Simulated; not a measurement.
Cu₅Au

```
Cu Au
1.0
     3.89738   -2.25015    0.00000
     0.00000    4.50031    0.00000
     0.00000    0.00000    4.23229
Cu Au
5 1
Direct
  0.34722 0.34722 0.50000
  0.00000 0.65278 0.50000
  0.65278 0.00000 0.50000
  0.66667 0.33333 0.00000
  0.33333 0.66667 0.00000
  0.00000 0.00000 0.00000
```

Space group P-62m; a cell that goes back to a database of computed crystals (as listed there, or changed since), not necessarily the ambient phase; computed without spin polarisation.

Method: DFT PBEsol, scalar-relativistic, plane waves, PAW.

**Predict the valence pseudo-density and electron localisation function between the atoms.**

Cu–Au (2.60 Å): ρ is about 0.38 e/Å³ halfway, with its minimum of 0.33 e/Å³ about 1.2 Å from Cu; the ELF is about 0.25 at the midpoint (no shared electron pair shows on this line).
Cu–Cu (2.60 Å): the density is about 0.26 e/Å³ at the midpoint; the ELF is about 0.20 at the midpoint: no shared electron pair shows on this line.

**Does the calculation give a band gap?**

It is metallic or semimetallic at this level of theory: no gap opens.

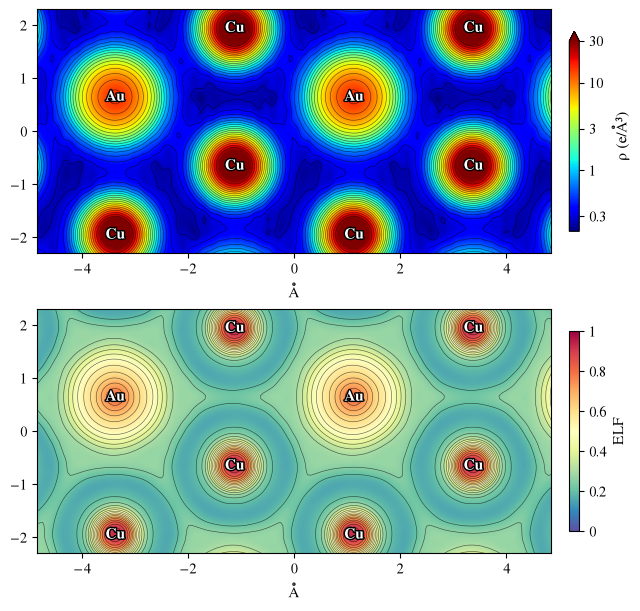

Computed valence pseudo-density and electron localisation function on the (001) plane of the conventional cell, in this order. 

Core electrons are frozen (PAW), and the valence fields are smoothed inside the atomic spheres.

Timing: the PBEsol cell relaxation behind this (6 atoms in its input) took 2.2 min on one thread of Intel Xeon 6975P-C (Granite Rapids), with a peak memory of 0.67 GiB. The command was `dft run input.yaml --threads 1 --pin off --max-ram 2560MiB --backend cpu --events-out ev --progress --plain --runs-dir out`. The host was shared with other jobs. The program was a development build.
